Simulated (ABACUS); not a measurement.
## Band-structure run, with input and output: VO$_{2}$ (part 1 of 2)

VO$_{2}$ (C2/m, 3 atoms in the cell), computed with Kohn-Sham DFT of a periodic cell, r2SCAN, SG15 ONCV 1.2 PBE, spin-polarised (ABACUS 3.10.1).

The structure derives from a Materials Project entry. It belongs to a series of runs on one base structure; here: bands on the converged density.

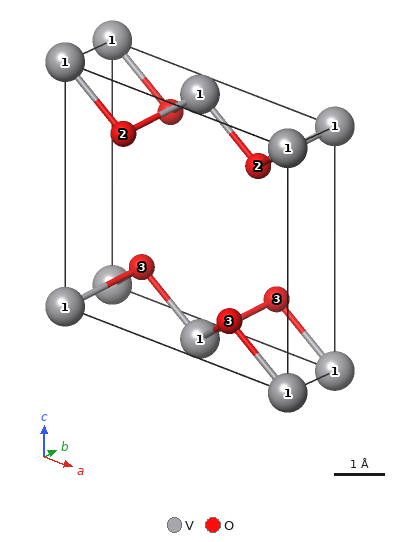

The structure (ball-and-stick view of the cell 2 times as large as that of the calculation, set on its symmetry axes, seen slightly off an axis; atoms are numbered from 1 in the order of the input).

**Input**
```
INPUT_PARAMETERS
suffix              VO2
calculation         nscf
basis_type          lcao
pseudo_dir          ./
orbital_dir         ./
symmetry            -1
dft_functional      MGGA_X_R2SCAN+MGGA_C_R2SCAN
ecutwfc             100.0
pseudo_rcut         10
nspin               2
nbands              24
ks_solver           genelpa
smearing_method     fd
smearing_sigma      0.00367493
scf_thr             1e-07
scf_nmax            100
mixing_type         broyden
mixing_beta         0.4
mixing_tau          1
init_chg            file
out_band            1
```

**File STRU**
```
ATOMIC_SPECIES
V 50.9415 V_ONCV_PBE-1.2.upf
O 15.9990 O_ONCV_PBE-1.2.upf

NUMERICAL_ORBITAL
V_confined-atom_7au_3s2p2d1f.orb
O_confined-atom_6au_2s2p1d.orb

LATTICE_CONSTANT
1.8897261246

LATTICE_VECTORS
2.5120750000 -1.5335970000 0.0000000000
2.5120750000 1.5335970000 0.0000000000
-1.5529080000 0.0000000000 4.8032290000

ATOMIC_POSITIONS
Direct

V
0.0
1
0.0000000000 0.0000000000 0.0000000000 1 1 1 mag 2

O
0.0
2
0.2616710000 0.2616710000 0.7989200000 1 1 1 mag 0
0.7383290000 0.7383290000 0.2010800000 1 1 1 mag 0
```

**File KPT**
```
K_POINTS
15
Line
0.00000000 0.00000000 0.00000000 10 // G
-0.50000000 -0.50000000 0.00000000 10 // Y
-0.53228073 -0.53228073 0.21086652 10 // F
-0.50000000 -0.50000000 0.50000000 10 // L
-0.67859560 -0.32140440 0.50000000 1 // I
-0.32140440 0.32140440 0.50000000 10 // I1
0.00000000 0.00000000 0.50000000 10 // Z
-0.46771927 -0.46771927 0.78913348 1 // F1
-0.50000000 -0.50000000 0.00000000 10 // Y
-0.64708627 -0.35291373 0.00000000 1 // X1
-0.35291373 0.35291373 0.00000000 10 // X
0.00000000 0.00000000 0.00000000 10 // G
-0.50000000 0.00000000 0.00000000 1 // N
-0.50000000 0.00000000 0.50000000 10 // M
0.00000000 0.00000000 0.00000000 1 // G
```

Run on 4 threads of Intel Xeon (Granite Rapids), 16 GiB of memory available, shared host.

Launch command:
```bash
OMP_NUM_THREADS=1 mpirun -np 4 abacus > log
```

**Output**
```
ABACUS v3.10.1

               Atomic-orbital Based Ab-initio Computation at UStc

 ------------------------------------------------------------------------------------

 READING GENERAL INFORMATION
                           global_out_dir = OUT.VO2/
                           global_in_card = INPUT
                               pseudo_dir = ./
                              orbital_dir = ./
                                    DSIZE = 4
                                    GSIZE = 1

 READING UNITCELL INFORMATION
                                    ntype = 2
                  lattice constant (Bohr) = 1.88973
              lattice constant (Angstrom) = 1

 READING ATOM TYPE 1
                               atom label = V
                      L=0, number of zeta = 3
                      L=1, number of zeta = 2
                      L=2, number of zeta = 2
                      L=3, number of zeta = 1
             number of atom for this type = 1
               magnetization of element 1 = 2

 READING ATOM TYPE 2
                               atom label = O
                      L=0, number of zeta = 2
                      L=1, number of zeta = 2
                      L=2, number of zeta = 1
             number of atom for this type = 2
               magnetization of element 2 = 0

                        TOTAL ATOM NUMBER = 3
DIRECT COORDINATES
    atom                   x                   y                   z     mag                  vx                  vy                  vz
taud_V1            0.0000000000        0.0000000000        0.0000000000  2.0000        0.0000000000        0.0000000000        0.0000000000
taud_O1            0.2616710000        0.2616710000        0.7989200000  0.0000        0.0000000000        0.0000000000        0.0000000000
taud_O2            0.7383290000        0.7383290000        0.2010800000  0.0000        0.0000000000        0.0000000000        0.0000000000

                          Volume (Bohr^3) = 249.749
                             Volume (A^3) = 37.0089

 Lattice vectors: (Cartesian coordinate: in unit of a_0)
             +2.51207             -1.5336                  +0
             +2.51207             +1.5336                  +0
             -1.55291                  +0            +4.80323
 Reciprocal vectors: (Cartesian coordinate: in unit of 2 pi/a_0)
            +0.199039           -0.326031          +0.0643502
            +0.199039           +0.326031          +0.0643502
                   -0                  -0           +0.208193
 The esolver type has been set to : ksdft_lcao

                PAO radial cut off (Bohr) = 10

 Read in pseudopotential file is V_ONCV_PBE-1.2.upf
                     pseudopotential type = NC
          exchange-correlation functional = PBE
                 nonlocal core correction = 0
                        valence electrons = 13
                                     lmax = 2
                           number of zeta = 0
                     number of projectors = 6
                           L of projector = 0
                           L of projector = 0
                           L of projector = 1
                           L of projector = 1
                           L of projector = 2
                           L of projector = 2
 XC functional updated to : MGGA_X_R2SCAN+MGGA_C_R2SCAN
          exchange-correlation functional = MGGA_X_R2SCAN+MGGA_C_R2SCAN
                PAO radial cut off (Bohr) = 10

 Read in pseudopotential file is O_ONCV_PBE-1.2.upf
                     pseudopotential type = NC
          exchange-correlation functional = PBE
                 nonlocal core correction = 0
                        valence electrons = 6
                                     lmax = 1
                           number of zeta = 0
                     number of projectors = 4
                           L of projector = 0
                           L of projector = 0
                           L of projector = 1
                           L of projector = 1
 XC functional updated to : MGGA_X_R2SCAN+MGGA_C_R2SCAN
          exchange-correlation functional = MGGA_X_R2SCAN+MGGA_C_R2SCAN
     initial pseudo atomic orbital number = 0
 The readin total magnetization is 2

 SETUP THE ELECTRONS NUMBER
             electron number of element V = 13
       total electron number of element V = 13
             electron number of element O = 6
       total electron number of element O = 12
            AUTOSET number of electrons:  = 25
                           occupied bands = 13
                                   NLOCAL = 52
                                   NBANDS = 24
                                   NBANDS = 24
                                   NLOCAL = 52

%%%%%%%%%%%%%%%%%%%%%%%%%%%%%%%%%%%%%%%%%%%%%%%%%%%%%%%%%%%%%%%%%%%%%%%%%%%%%%%%%%%%%%%%%%%%%%%%%%%%%%%%%%
 Warning: the number of valence electrons in pseudopotential > 5 for V: [Ar] 3d3 4s2
 Pseudopotentials with additional electrons can yield (more) accurate outcomes, but may be less efficient.
 If you're confident that your chosen pseudopotential is appropriate, you can safely ignore this warning.
%%%%%%%%%%%%%%%%%%%%%%%%%%%%%%%%%%%%%%%%%%%%%%%%%%%%%%%%%%%%%%%%%%%%%%%%%%%%%%%%%%%%%%%%%%%%%%%%%%%%%%%%%%

 SETUP THE PLANE WAVE BASIS
 energy cutoff for charge/potential (unit:Ry) = 400
            fft grid for charge/potential = [ 36, 36, 64 ]
                        fft grid division = [ 4, 4, 4 ]
        big fft grid for charge/potential = [ 9, 9, 16 ]
                                     nbxx = 324
                                     nrxx = 20736

 SETUP PLANE WAVES FOR CHARGE/POTENTIAL
                    number of plane waves = 33787
                         number of sticks = 881

 PARALLEL PW FOR CHARGE/POTENTIAL
     PROC   COLUMNS(POT)             PW
        1            220           8447
        2            220           8447
        3            221           8448
        4            220           8445
 --------------- sum -------------------
        4            881          33787
                            number of |g| = 6085
                                  max |g| = 36.1768
                                  min |g| = 0.150053

----------- Double Check Mixing Parameters Begin ------------
mixing_type: broyden
mixing_beta: 0.4
mixing_gg0: 1
mixing_gg0_min: 0.1
mixing_beta_mag: 1.6
mixing_gg0_mag: 0
mixing_ndim: 8
----------- Double Check Mixing Parameters End ------------

 SETUP K-POINTS
                                    nspin = 2
                                   nkstot = 105
K-POINTS DIRECT COORDINATES
 KPOINTS    DIRECT_X    DIRECT_Y    DIRECT_Z  WEIGHT
       1  0.00000000  0.00000000  0.00000000  1.0000
       2 -0.05000000 -0.05000000  0.00000000  1.0000
       3 -0.10000000 -0.10000000  0.00000000  1.0000
       4 -0.15000000 -0.15000000  0.00000000  1.0000
       5 -0.20000000 -0.20000000  0.00000000  1.0000
       6 -0.25000000 -0.25000000  0.00000000  1.0000
       7 -0.30000000 -0.30000000  0.00000000  1.0000
       8 -0.35000000 -0.35000000  0.00000000  1.0000
       9 -0.40000000 -0.40000000  0.00000000  1.0000
      10 -0.45000000 -0.45000000  0.00000000  1.0000
      11 -0.50000000 -0.50000000  0.00000000  1.0000
      12 -0.50322807 -0.50322807  0.02108665  1.0000
      13 -0.50645615 -0.50645615  0.04217330  1.0000
      14 -0.50968422 -0.50968422  0.06325996  1.0000
      15 -0.51291229 -0.51291229  0.08434661  1.0000
      16 -0.51614037 -0.51614037  0.10543326  1.0000
      17 -0.51936844 -0.51936844  0.12651991  1.0000
      18 -0.52259651 -0.52259651  0.14760656  1.0000
      19 -0.52582458 -0.52582458  0.16869322  1.0000
      20 -0.52905266 -0.52905266  0.18977987  1.0000
      21 -0.53228073 -0.53228073  0.21086652  1.0000
      22 -0.52905266 -0.52905266  0.23977987  1.0000
      23 -0.52582458 -0.52582458  0.26869322  1.0000
      24 -0.52259651 -0.52259651  0.29760656  1.0000
      25 -0.51936844 -0.51936844  0.32651991  1.0000
      26 -0.51614037 -0.51614037  0.35543326  1.0000
      27 -0.51291229 -0.51291229  0.38434661  1.0000
      28 -0.50968422 -0.50968422  0.41325996  1.0000
      29 -0.50645615 -0.50645615  0.44217330  1.0000
      30 -0.50322807 -0.50322807  0.47108665  1.0000
[... 75 further k points ...]

           k-point number in this process = 105
       minimum distributed K point number = 105
                             nks(nspin=2) = 210
                          nkstot(nspin=2) = 210

[... K-POINTS CARTESIAN COORDINATES: 210 rows ...]

[... K-POINTS DIRECT COORDINATES: 210 rows ...]

 SETUP PLANE WAVES FOR WAVE FUNCTIONS
     energy cutoff for wavefunc (unit:Ry) = 100
              fft grid for wave functions = [ 36, 36, 64 ]
                    number of plane waves = 5289
                         number of sticks = 249

 PARALLEL PW FOR WAVE FUNCTIONS
     PROC   COLUMNS(POT)             PW
        1             62           1321
        2             62           1322
        3             63           1325
        4             62           1321
 --------------- sum -------------------
        4            249           5289

 SET NONLOCAL PSEUDOPOTENTIAL PROJECTORS
 SET NONLOCAL PSEUDOPOTENTIAL PROJECTORS
 max number of nonlocal projetors among all species is 6

 -------------------------------------------
 NONSELF-CONSISTENT
 -------------------------------------------

 SETUP SEARCHING RADIUS FOR PROGRAM TO SEARCH ADJACENT ATOMS
                  longest orb rcut (Bohr) = 7
   longest nonlocal projector rcut (Bohr) = 2.06
                     search radius (Bohr) = 18.1
              searching radius is (Bohr)) = 18.1
         searching radius unit is (Bohr)) = 1.89
                         PeriodicBoundary = 1
                        Radius(unit:lat0) = 9.59
                                   glayer = [ 5, 5, 3 ]
                             glayer_minus = [ 4, 4, 2 ]
```
